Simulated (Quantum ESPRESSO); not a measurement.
## CaSb2: 7 runs along one coordinate

System: CaSb2 (6 atoms in the cell).
Method: Kohn-Sham DFT of a periodic cell, PBEsol, GBRV 1.5 PBEsol, no spin polarisation (Quantum ESPRESSO 7.5).

The 7 runs differ only in the geometry, by an even scaling of the cell at fixed fractional positions. The structure derives from a Materials Project entry.

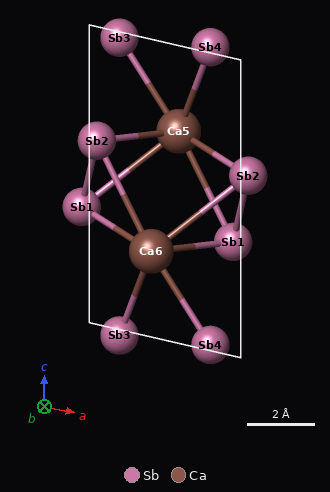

Figure 1. The structure of run 4 (ball-and-stick view of the cell of the calculation, along the b axis; atoms are numbered from 1 in the order of the input). An atom can appear more than once, as a periodic image.

### Input of run 4
```
&CONTROL
  calculation = 'scf'
  prefix = 'pwscf'
  outdir = './tmp'
  pseudo_dir = './pseudo'
  tstress = .true.
  disk_io = 'nowf'
/
&SYSTEM
  ibrav = 0
  nat = 6
  ntyp = 2
  ecutwfc = 45
  ecutrho = 360
  nbnd = 52
  occupations = 'smearing'
  smearing = 'fd'
  degauss = 0.00367493
/
&ELECTRONS
  conv_thr = 1.2d-09
  electron_maxstep = 120
  mixing_beta = 0.5
/
ATOMIC_SPECIES
Sb   121.7600 sb_pbesol_v1.4.uspp.F.UPF
Ca    40.0780 ca_pbesol_v1.uspp.F.UPF
CELL_PARAMETERS angstrom
   4.6967320623    0.0000000000    0.0000000000
   0.0000000000    4.2708039100    0.0000000000
  -2.0292980619    0.0000000000    8.7693030101
ATOMIC_POSITIONS crystal
Sb     0.9500104000    0.7500000000    0.3830282900
Sb     0.0499896000    0.2500000000    0.6169717100
Sb     0.1996083300    0.7500000000    0.9805268600
Sb     0.8003916700    0.2500000000    0.0194731400
Ca     0.5907123500    0.7500000000    0.7122175400
Ca     0.4092876500    0.2500000000    0.2877824600
K_POINTS automatic
6 6 3 0 0 0
```

Command:
```bash
OMP_NUM_THREADS=1 mpirun -n 2 pw.x -nk 2 -in pw.in > pw.out
```

Run 6 differs from it as follows:
```diff
-   4.6967320623    0.0000000000    0.0000000000
-   0.0000000000    4.2708039100    0.0000000000
-  -2.0292980619    0.0000000000    8.7693030101
+   4.7585382561    0.0000000000    0.0000000000
+   0.0000000000    4.3270051433    0.0000000000
+  -2.0560024146    0.0000000000    8.8847018096
```

### Results, with one run withheld

| run | volume per atom (Å³) | free energy per atom, from the lowest run given (meV) | pressure (GPa) |
| --- | --- | --- | --- |
| 1 | 27.558 | 1.66 | 0.83 |
| 2 | 28.144 | 0.00 | −0.26 |
| 3 | 28.731 | 2.11 | −1.23 |
| 4 | 29.317 | 7.63 | −2.11 |
| 5 | 29.903 | 16.20 | −2.89 |
| 6 | 30.490 | ? | ? |
| 7 | 31.076 | 41.25 | −4.23 |

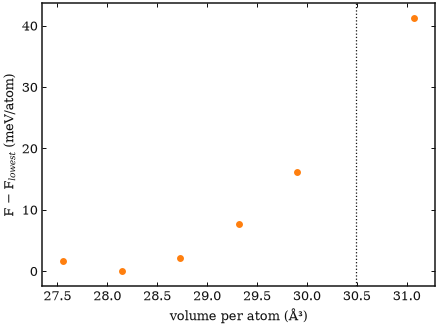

Figure 2. Free energy per atom of the runs given; the dotted line marks run 6.

Estimate the energy of run 6 from the others.

A cubic polynomial in V^(−2/3) (the Birch–Murnaghan form), fitted to the 6 runs given, misses them by at most 0.01 meV per atom. With x = V^(−2/3) − 0.10574 Å⁻², it reads F = 5.0477 − 4121.8 x + 8.3582e+05 x² + 9.885e+05 x³ (meV per atom). At run 6 it gives 27.51 meV per atom, and the run itself gives 27.50. The slope of the fit gives a pressure −dF/dV of −3.44 GPa there, and the run prints −3.60 GPa. The two needn't agree exactly: the fit is approximate, and the printed stress carries an error of its own. The fit has its minimum at 28.099 Å³ per atom, where V d²F/dV² gives 50 GPa. Cell shape and fractional positions are held, so this is the stiffness under even scaling; the relaxed bulk modulus wasn't computed.

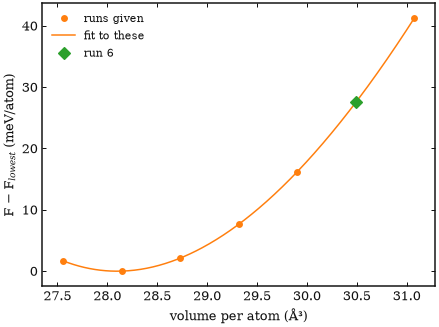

Figure 3. The fit and the withheld run.

### Some lines of the output (run 6)
```
[...]
     total energy              =    -888.02169501 Ry
     total energy              =    -888.15990637 Ry
     total energy              =    -888.36704010 Ry
     total energy              =    -888.36770063 Ry
     total energy              =    -888.36810868 Ry
     total energy              =    -888.36811657 Ry
     total energy              =    -888.36812088 Ry
     total energy              =    -888.36812104 Ry
     total energy              =    -888.36812109 Ry
     the Fermi energy is     9.0543 ev
!    total energy              =    -888.36812109 Ry
     The total energy is F=E-TS. E is the sum of the following terms:
     Computing stress (Cartesian axis) and pressure
          total   stress  (Ry/bohr**3)                   (kbar)     P=      -35.96
```

Time and hardware: 7 timed runs behind this (PBEsol single point; inputs of 6 atoms) needed 4.1 to 4.5 min of wall time each (median 4.3 min), on 2 MPI ranks of Arm Neoverse N1. The hosts were shared with other jobs, which can slow a run.
